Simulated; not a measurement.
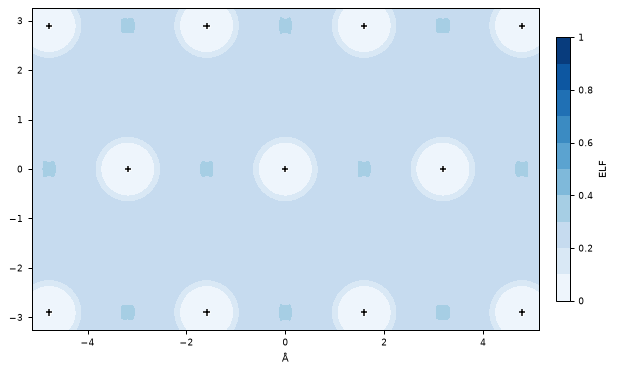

The electron localisation function on a plane through atoms (crosses mark nuclei in the plane).

These are results of an electronic-structure code, DFT, LDA, PAW with the program's default frozen-core files, scalar-relativistic, not measurements.

Candidates:
A. W, a = 3.99 Å, b = 3.99 Å, c = 3.99 Å, α = 90.00°, β = 90.00°, γ = 90.00°. Space group Fm-3m; computed pressure about −4 GPa in this cell.
B. BP, a = 3.18 Å, b = 3.18 Å, c = 8.02 Å, α = 90.00°, β = 90.00°, γ = 120.00°. Space group R3m; changed on purpose from its base cell (equal xy, yz and zx shear strains of +2 %, PAW files); computed pressure about −5 GPa in this cell.
C. In, a = 3.19 Å, b = 3.19 Å, c = 4.85 Å, α = 90.00°, β = 90.00°, γ = 90.00°. Space group I4/mmm; computed without spin polarisation.

Which candidate gave the map?

Answer. Candidate C: In on the (011) plane of the conventional cell, which holds In. In–In (3.19 Å): the ELF is about 0.30 at the midpoint: no localised pair shows between them. In–In (3.31 Å): the ELF is about 0.25 at the midpoint (no shared electron pair shows on this line).

Timing: 3 timed runs behind this needed 2.6 to 9.9 s of wall time each, on one thread of Arm Neoverse V2. Launch command: `dft run input.yaml --threads 1 --pin off --max-ram 3072MiB --backend cpu --events-out ev --progress --plain --runs-dir out`. The hosts were shared, so the times are rough. The program was a development build.
